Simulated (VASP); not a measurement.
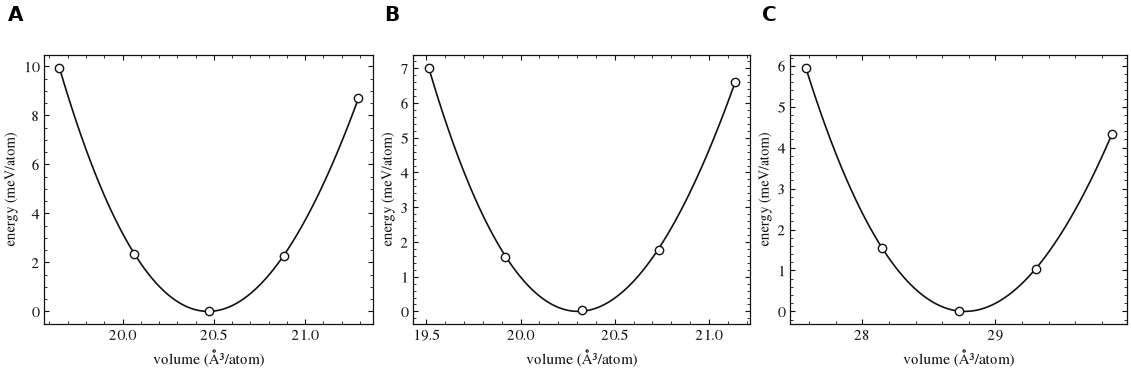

Each panel shows the energy against volume for one of these solids: AlP, F-43m (No. 216); MgSe, Fm-3m (No. 225); SrCl₂, Fm-3m (No. 225).

Computed with VASP 6.6.1: plane-wave DFT, no spin polarisation; energies at scaled volumes of the given cell, shape and fractions fixed, counted from the fit's minimum, third-order Birch-Murnaghan fit. Level: HSE06.

Match the panels to the solids.

Answer. A is AlP (energy from 0.03 meV/atom to 9.95 meV/atom, V0 20.47 Å³/atom, B0 90.9 GPa); B is MgSe (energy from 0.03 meV/atom to 7.02 meV/atom, V0 20.3 Å³/atom, B0 67 GPa); C is SrCl₂ (energy from 0.01 meV/atom to 5.95 meV/atom, V0 28.77 Å³/atom, B0 35.4 GPa).

Timing: 18 timed runs behind this (HSE06 equation of state) took 29 s to 5.3 min of wall time each (median 61 s), on 4 MPI ranks of Intel Xeon 6975P-C (Granite Rapids) or Intel Xeon Platinum 8488C (Sapphire Rapids). Shared hosts.
